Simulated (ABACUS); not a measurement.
# MnSb (P6_3/mmc) in ABACUS: reference runs

How does MnSb come out in PBE? The cell is run as given and disturbed.

Program: ABACUS 3.10.1. These are calculated values, not measurements. Logs are shortened: lines on timing, memory, paths and dates and some standing lists are left out, and cuts for length are marked.

## 1. The structure

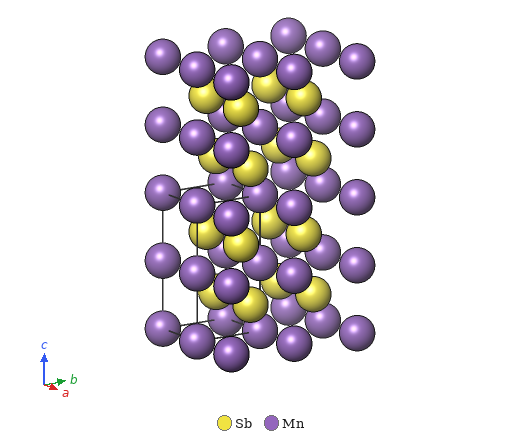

The structure, seen slightly off an axis (antimony yellow, manganese purple).

## 2. Single point, PBE, collinear spin, ferromagnetic start

INPUT

```
INPUT_PARAMETERS
suffix              MnSb
calculation         scf
basis_type          pw
pseudo_dir          ./
symmetry            1
dft_functional      pbe
ecutwfc             97
pseudo_rcut         10
nspin               2
nbands              40
ks_solver           dav
smearing_method     fd
smearing_sigma      0.00367493
scf_thr             1e-08
scf_nmax            100
mixing_type         broyden
mixing_beta         0.4
cal_force           1
cal_stress          1
kpar                4
```

STRU

```
ATOMIC_SPECIES
Sb 121.7600 Sb.upf
Mn 54.9380 Mn.upf

LATTICE_CONSTANT
1.8897261246

LATTICE_VECTORS
4.1500000000 0.0000000000 0.0000000000
-2.0750000000 3.5940054257 0.0000000000
0.0000000000 0.0000000000 5.7800000000

ATOMIC_POSITIONS
Direct

Sb
0.0
2
0.6666666667 0.3333333333 0.7500000000 1 1 1 mag 0
0.3333333333 0.6666666667 0.2500000000 1 1 1 mag 0

Mn
0.0
2
0.0000000000 0.0000000000 0.5000000000 1 1 1 mag 4
0.0000000000 0.0000000000 0.0000000000 1 1 1 mag 4
```

KPT

```
K_POINTS
0
Gamma
7 7 5 0 0 0
```

Potentials or basis: PseudoDojo NC SR 0.4.1 PBE standard, plane waves.

The run is started by

```bash
> OMP_NUM_THREADS=1 mpirun -np 4 abacus > log
```

running log:

```text
ABACUS v3.10.1

               Atomic-orbital Based Ab-initio Computation at UStc

 ------------------------------------------------------------------------------------

 READING GENERAL INFORMATION
                           global_out_dir = OUT.MnSb/
                           global_in_card = INPUT
                               pseudo_dir = ./
                              orbital_dir =
                                    DSIZE = 4
                                    GSIZE = 1

 READING UNITCELL INFORMATION
                                    ntype = 2
                  lattice constant (Bohr) = 1.88973
              lattice constant (Angstrom) = 1

 READING ATOM TYPE 1
                               atom label = Sb
                      L=0, number of zeta = 1
                      L=1, number of zeta = 1
                      L=2, number of zeta = 1
             number of atom for this type = 2
               magnetization of element 1 = 0

 READING ATOM TYPE 2
                               atom label = Mn
                      L=0, number of zeta = 1
                      L=1, number of zeta = 1
                      L=2, number of zeta = 1
             number of atom for this type = 2
               magnetization of element 2 = 4

                        TOTAL ATOM NUMBER = 4
DIRECT COORDINATES
    atom                   x                   y                   z     mag                  vx                  vy                  vz
taud_Sb1            0.6666666667        0.3333333333        0.7500000000  0.0000        0.0000000000        0.0000000000        0.0000000000
taud_Sb2            0.3333333333        0.6666666667        0.2500000000  0.0000        0.0000000000        0.0000000000        0.0000000000
taud_Mn1            0.0000000000        0.0000000000        0.5000000000  4.0000        0.0000000000        0.0000000000        0.0000000000
taud_Mn2            0.0000000000        0.0000000000        0.0000000000  4.0000        0.0000000000        0.0000000000        0.0000000000

                          Volume (Bohr^3) = 581.77
                             Volume (A^3) = 86.2093

 Lattice vectors: (Cartesian coordinate: in unit of a_0)
                +4.15                  +0                  +0
               -2.075            +3.59401                  +0
                   +0                  +0               +5.78
 Reciprocal vectors: (Cartesian coordinate: in unit of 2 pi/a_0)
            +0.240964           +0.139121                  -0
                   -0           +0.278241                  -0
                   +0                  -0            +0.17301
 The esolver type has been set to : ksdft_pw

                PAO radial cut off (Bohr) = 10

 Read in pseudopotential file is Sb.upf
                     pseudopotential type = NC
          exchange-correlation functional = PBE
                 nonlocal core correction = 1
                        valence electrons = 15
                                     lmax = 2
[... 213 lines left out ...]
     dq(describe PAO in reciprocal space) = 0.01
                                    max q = 1186

 number of pseudo atomic orbitals for Sb is 3
WARNING: norm of atomic wavefunction # 3 of atomic type Sb is 0.999907, renormalized

 number of pseudo atomic orbitals for Mn is 4
WARNING: norm of atomic wavefunction # 4 of atomic type Mn is 0.999871, renormalized

 -------------------------------------------
 SELF-CONSISTENT
 -------------------------------------------
                                 init_chg = atomic

 PW ALGORITHM --------------- ION=   1  ELEC=   1--------------------------------

 Notice: Threshold on eigenvalues was too large.
 hsover_error=0.6 > DRHO=0.517551
 Origin diag ethr = 0.01
 New diag ethr = 0.000862585
          total magnetism (Bohr mag/cell) = 6.29859
       absolute magnetism (Bohr mag/cell) = 7.00049
                        nelec for spin up = 33.1493
                      nelec for spin down = 26.8507

 Density error is 0.515406214997
                          Error Threshold = 0.000862585312662
----------------------------------------------------------
     Energy           Rydberg                 eV
----------------------------------------------------------
 E_KohnSham     -799.3320528223      -10875.4705124205
 E_Harris       -789.5163138770      -10741.9205326831
 E_Fermi        0.8632331788         11.7448899348
----------------------------------------------------------
[... 151 lines left out ...]
 Density error is 5.00446946457e-09
                          Error Threshold = 2.7615623564e-11
----------------------------------------------------------
     Energy           Rydberg                 eV
----------------------------------------------------------
 E_KohnSham     -799.5029898795      -10877.7962303974
 E_KS(sigma->0) -799.5022936510      -10877.7867577222
 E_Harris       -799.5028809903      -10877.7947488842
 E_band         -60.2760398965       -820.0975954672
 E_one_elec     -368.7241651249      -5016.7496359911
 E_Hartree      214.4358549694       2917.5494830854
 E_xc           -164.3723158153      -2236.4000885433
 E_Ewald        -480.8409714517      -6542.1770435981
 E_entropy(-TS) -0.0013924571        -0.0189453504
 E_descf        0.0000000000         0.0000000000
 E_exx          0.0000000000         0.0000000000
 E_Fermi        0.9116625267         12.4038050156
----------------------------------------------------------

 charge density convergence is achieved
 final etot is -10877.79623 eV
 EFERMI = 12.403805016 eV

 STATE ENERGY(eV) AND OCCUPATIONS    NSPIN == 2
SPIN UP :
 1/6 kpoint (Cartesian) = 0.0000 0.0000 0.0000 (9383 pws)
       1       -68.6535     0.00408163
       2       -68.6465     0.00408163
       3       -37.6072     0.00408163
       4       -37.6072     0.00408163
       5       -37.5996     0.00408163
       6       -37.5996     0.00408163
[... 242 lines left out ...]
      39        18.6085    6.26391e-56
      40        19.3984    8.62941e-63

SPIN DOWN :
[... levels at 6 further k points ...]

------------------------------------------------------------------------------------------
 TOTAL-FORCE (eV/Angstrom)
------------------------------------------------------------------------------------------
                       Sb1         0.0000000000         0.0000000000         0.0000000000
                       Sb2         0.0000000000         0.0000000000         0.0000000000
                       Mn1         0.0000000000         0.0000000000         0.0000000000
                       Mn2         0.0000000000         0.0000000000         0.0000000000
------------------------------------------------------------------------------------------

----------------------------------------------------------------
 TOTAL-STRESS (KBAR)
----------------------------------------------------------------
       -18.2691328912        -0.0000000000         0.0000000000
        -0.0000000000       -18.2691328913         0.0000000000
         0.0000000000         0.0000000000       -26.6380977354
----------------------------------------------------------------
 TOTAL-PRESSURE: -21.058788 KBAR

 --------------------------------------------
 !FINAL_ETOT_IS -10877.7962303973963571 eV
 --------------------------------------------
```

Run time: 95 s. Hardware: 4 MPI ranks of Intel Xeon Platinum 8488C (Sapphire Rapids), shared host; peak memory 1.2 GiB.

What came out:

```yaml
Free_energy: -10877.7962 eV
Pressure: -2.1 GPa
Band_gap_on_the_k_mesh: none (metal or under the smearing width)
Net_moment: 6.87 μB per cell
Absolute_moment: 7.79 μB per cell
```

Caveat: only a ferromagnetic start was run, and an antiferromagnetic order may lie lower in energy.

## 3. Single point, PBE, collinear spin, ferromagnetic start (atoms moved at random, drawn with an rms of 0.05 Å)

Edit INPUT of step 2 so:

```diff
@@ -20,2 +20,4 @@
 cal_stress          1
-kpar                4
+out_chg             1
+out_pot             2
+out_elf             1
```

STRU

```
ATOMIC_SPECIES
Sb 121.7600 Sb.upf
Mn 54.9380 Mn.upf

LATTICE_CONSTANT
1.8897261246

LATTICE_VECTORS
4.1500000000 0.0000000000 0.0000000000
-2.0750000000 3.5940054257 0.0000000000
0.0000000000 0.0000000000 5.7800000000

ATOMIC_POSITIONS
Direct

Sb
0.0
2
0.6631190000 0.3273600000 0.7572580000 1 1 1 mag 0
0.3446940000 0.6749800000 0.2463650000 1 1 1 mag 0

Mn
0.0
2
-0.0075430000 -0.0023250000 0.5055350000 1 1 1 mag 4
-0.0167870000 -0.0001740000 -0.0046950000 1 1 1 mag 4
```

KPT is that of step 2.

Potentials or basis: PseudoDojo NC SR 0.4.1 PBE standard, plane waves.

The run is started by

```bash
> OMP_NUM_THREADS=1 mpirun -np 4 abacus > log
```

It took 8.6 min on 4 MPI ranks of Intel Xeon Platinum 8488C (Sapphire Rapids), shared host; peak memory 1.8 GiB.

It converged, with:

```yaml
Free_energy: -10877.7530 eV
Pressure: -1.9 GPa
Largest_force: 0.570 eV/Å
Band_gap_on_the_k_mesh: none (metal or under the smearing width)
Net_moment: 6.84 μB per cell
Absolute_moment: 7.77 μB per cell
```

Forces in eV/Å, atoms in the order of the input:
```
Sb  -0.277  0.125 -0.200
Sb  -0.430 -0.210  0.136
Mn   0.219  0.058 -0.230
Mn   0.488  0.027  0.294
```

Stress tensor (GPa, compression positive):
```
-1.26  0.14  0.02
 0.14 -2.10 -0.14
 0.02 -0.14 -2.48
```

Levels at points of the mesh, in eV from the Fermi level:
Spin up:
| k point | band 30 | band 31 | band 32 | band 33 | band 34 | band 35 | band 36 | band 37 | band 38 | band 39 |
| --- | --- | --- | --- | --- | --- | --- | --- | --- | --- | --- |
| (0.00, 0.00, 0.00) | -2.02 | -0.67 | 0.38 | 0.59 | 2.11 | 2.21 | 2.60 | 3.04 | 4.25 | 5.53 |
Spin down:
```tsv
k point	band 24	band 25	band 26	band 27	band 28	band 29	band 30	band 31
(0.00, 0.00, 0.00)	-0.85	0.02	0.04	0.37	0.40	0.47	0.65	1.55
```

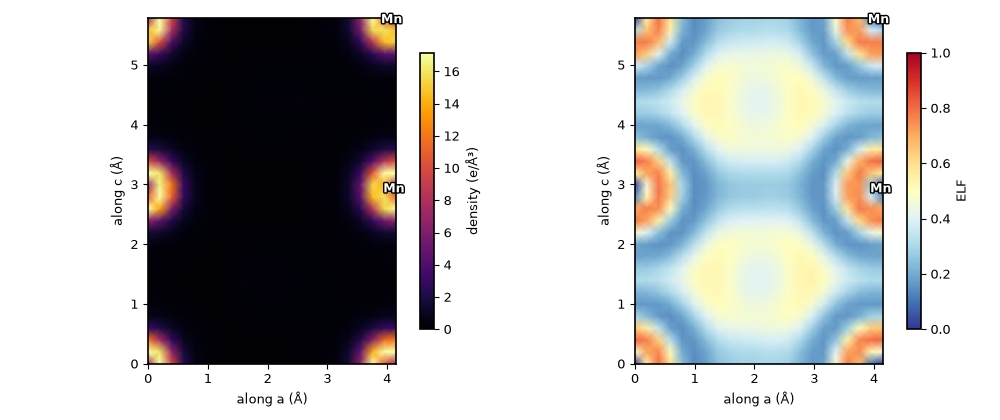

Density (left) and ELF (right) in the ac plane at y = 0.998 (fractional), which holds Mn. Only atoms in the plane are labelled. Both are smooth pseudo-fields of the valence electrons: close to the nuclei they are not physical.

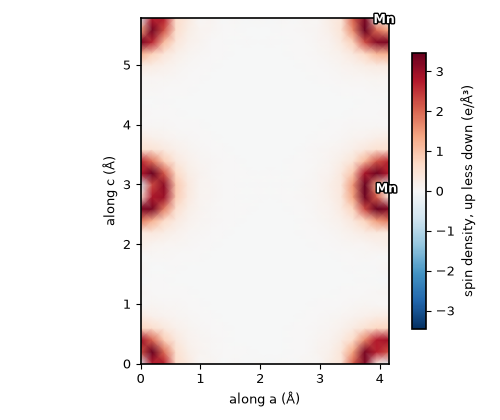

Spin density in the ac plane at y = 0.998 (fractional), which holds Mn.

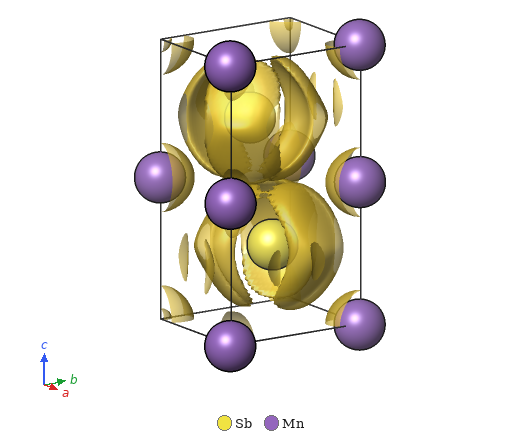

Surface of ELF = 0.50, just under the lower of the main maxima, in one cell; it is cut at the cell's faces.

The highest ELF values outside the cores: 0.62 beside Sb, off the lines to its neighbours, 1.4 Å from Sb; 0.56 on the Sb–Mn line, 1.3 Å from Sb; 0.47 in the shell around Sb, 0.5 Å from Sb.

Caveat: only a ferromagnetic start was run, and an antiferromagnetic order may lie lower in energy. Spin-orbit coupling is left out, which matters for the levels of Sb.
